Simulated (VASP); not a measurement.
The VASP input:

POSCAR:
```
BaTiO3                                  
1.0
    3.9965374438      0.0000000000      0.0000000000
    0.0000000000      3.9965374438      0.0000000000
    0.0000000000      0.0000000000      4.2194901027
  Ba              Ti              O             
     1     1     3
Direct
     0.5000000000000000    0.5000000000000000    0.5897714823185041
     0.0000000000000000    0.0000000000000000    0.1086709239354562
     0.0000000000000000    0.5000000000000000    0.0612164646736844
     0.5000000000000000    0.0000000000000000    0.0612164646736844
     0.0000000000000000    0.0000000000000000    0.5391216543986843
```

INCAR.step1:
```
SYSTEM = BaTiO3
  PREC = Accurate
  ENCUT = 450
  EDIFF = 1E-6
  ISMEAR = 0
  SIGMA = 0.02
  LREAL = .FALSE.
  LASPH = .TRUE.
  NELM = 120
  ALGO = Normal
  ISIF = 2
  LWAVE = .FALSE.
  LCHARG = .TRUE.
  LMAXMIX = 4
  GGA = PE
  NBANDS = 28
  KPAR = 4
```

KPOINTS.step1:
```
regular mesh
0
G
  8 8 8
  0 0 0
```

INCAR.step2:
```
SYSTEM = BaTiO3
  PREC = Accurate
  ENCUT = 450
  EDIFF = 1E-6
  ISMEAR = 0
  SIGMA = 0.05
  LREAL = .FALSE.
  LASPH = .TRUE.
  NELM = 120
  ALGO = Normal
  ISIF = 2
  LWAVE = .FALSE.
  LCHARG = .FALSE.
  LMAXMIX = 4
  GGA = PE
  NBANDS = 28
  KPAR = 4
  ICHARG = 11
```

KPOINTS.step2:
```
path GXMGZRAZ,XR,MA
20
line-mode
reciprocal
 0.0000000000  0.0000000000  0.0000000000  G
 0.0000000000  0.5000000000  0.0000000000  X

 0.0000000000  0.5000000000  0.0000000000  X
 0.5000000000  0.5000000000  0.0000000000  M

 0.5000000000  0.5000000000  0.0000000000  M
 0.0000000000  0.0000000000  0.0000000000  G

 0.0000000000  0.0000000000  0.0000000000  G
 0.0000000000  0.0000000000  0.5000000000  Z

 0.0000000000  0.0000000000  0.5000000000  Z
 0.0000000000  0.5000000000  0.5000000000  R

 0.0000000000  0.5000000000  0.5000000000  R
 0.5000000000  0.5000000000  0.5000000000  A

 0.5000000000  0.5000000000  0.5000000000  A
 0.0000000000  0.0000000000  0.5000000000  Z

 0.0000000000  0.5000000000  0.0000000000  X
 0.0000000000  0.5000000000  0.5000000000  R

 0.5000000000  0.5000000000  0.0000000000  M
 0.5000000000  0.5000000000  0.5000000000  A
```

System: BaTiO3, space group P4mm (No. 99), 5 atoms in the cell.

Computed with VASP: PBE, VASP PAW PBE potentials, release 64 (Ba_sv, Ti_sv, O), no spin polarisation, no spin-orbit coupling, 8×8×8 k mesh, 450 eV cutoff, Gaussian smearing of 0.02 eV.

What will the band structure and density of states look like? The path is Γ–X–M–Γ–Z–R–A–Z|X–R|M–A.

The bands leave a gap. The gap along this path is 1.77 eV and indirect, from the valence-band top at A to the conduction-band bottom at Γ; the smallest direct gap is 2.34 eV, at Γ. At M the top valence band lies only 0.06 eV lower. The top valence level at A is a single band, not degenerate (spin aside). The top valence band spans 1.4 eV and the lowest conduction band 2.1 eV. The direct gaps are 3.58 eV at M, 3.89 eV at A and 3.92 eV at R.

LDA, GGA and most meta-GGA functionals understate gaps. The cell was derived from a database entry in an earlier step, so it needn't be the measured one.

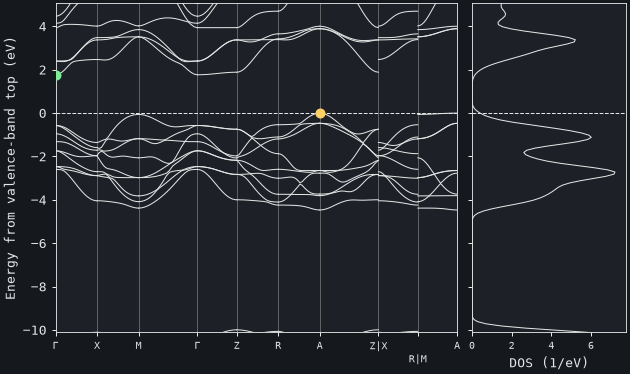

Band structure and density of states. Energies are counted from the top of the valence band. The DOS curve is built from the levels of the k mesh with Gaussians 0.55 eV wide, which also blur the band edges; ripples of that width can come from the mesh.

Cost: the PBE band structure behind this (5 atoms in its input) took 43 s of wall time on 4 MPI ranks of Intel Xeon Platinum 8488C (Sapphire Rapids). Command: `mpirun -np 4 vasp_std > vasp.out`. The host was shared with other jobs, which can slow a run.
